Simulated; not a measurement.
System: MnAlGe, space group P4/nmm (No. 129).

The cell holds 6 atoms.

Method: volume and cell lengths of one structure relaxed by several density functionals; plane waves with PAW datasets, Γ-centred k mesh. All runs: collinear spin. The state reached is ferromagnetic.

```csv
setting,value
occupations,Gaussian
smearing width,0.1 eV
```

The space group named is that of the starting cell.

Predict the volume by functional. The cases: LDA; PBE.

LDA gives 13.974 Å³/atom, PBE 14.907 Å³/atom.

```
functional  volume (Å³/atom)
       LDA            13.974
       PBE            14.907
```

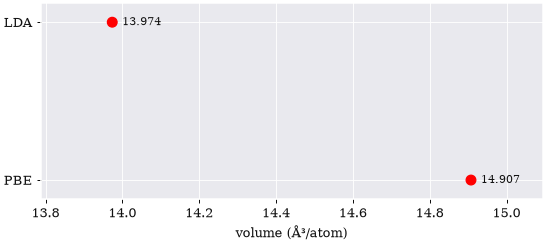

Cost: of two of the runs behind this, the shorter took 6.4 min of wall time and the longer 11 min, on one thread of Intel Xeon at 2.5 GHz (Skylake/Cascade Lake). Shared hosts; development build.
